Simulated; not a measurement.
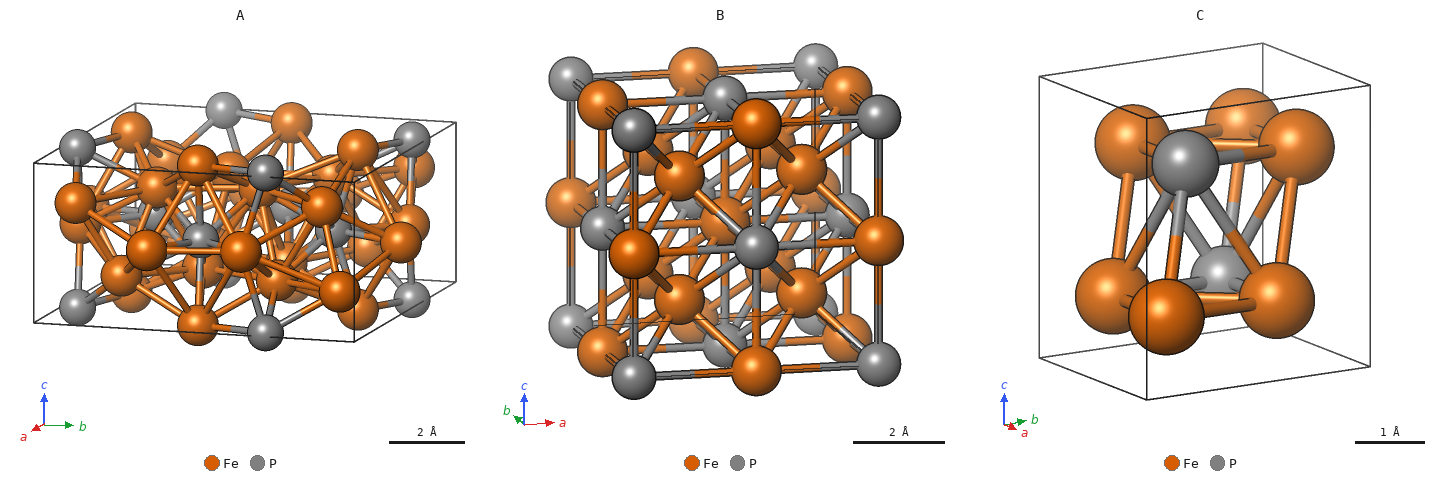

Three structures of Fe3P, each relaxed to rest (conventional cells in solid outline, small ones repeated, each panel with its own scale). Method: DFT PBE, scalar-relativistic, plane waves, PAW, with collinear spins.

Give the type and space group of each panel.

Answer. A: 32 atoms a cell on a body-centred tetragonal lattice, I-4; B: D0₃ (BiF₃ or Fe₃Al type), Fm-3m; C: 8 atoms a cell on a primitive hexagonal lattice, P6_3/mmc.

Rank them by energy, lowest first.

Answer. A, then B (+151 meV/atom) and C (+217 meV/atom), energies at zero smearing.

Collect the results in a table.

Answer.
| panel | structure | E − E(lowest) (meV/atom) | volume (Å³/atom) | gap (eV) |
| --- | --- | --- | --- | --- |
| A | I-4 | 0 | 11.2 | metal |
| B | Fm-3m | 151 | 10.7 | metal |
| C | P6_3/mmc | 217 | 11.0 | metal |

Some of these may be structure types tried for this composition rather than known phases, and the most stable form need not be among them. Gaps are taken on the k-mesh, the band path or extra points of each run.

Run times: 3 timed runs behind this (PBE cell relaxation; inputs of 4 to 16 atoms) took 1.8 to 11 min of wall time each, on 1 to 8 threads of Arm Neoverse V1 or Intel Xeon 6975P-C (Granite Rapids). The hosts were shared, and the program was a development build.
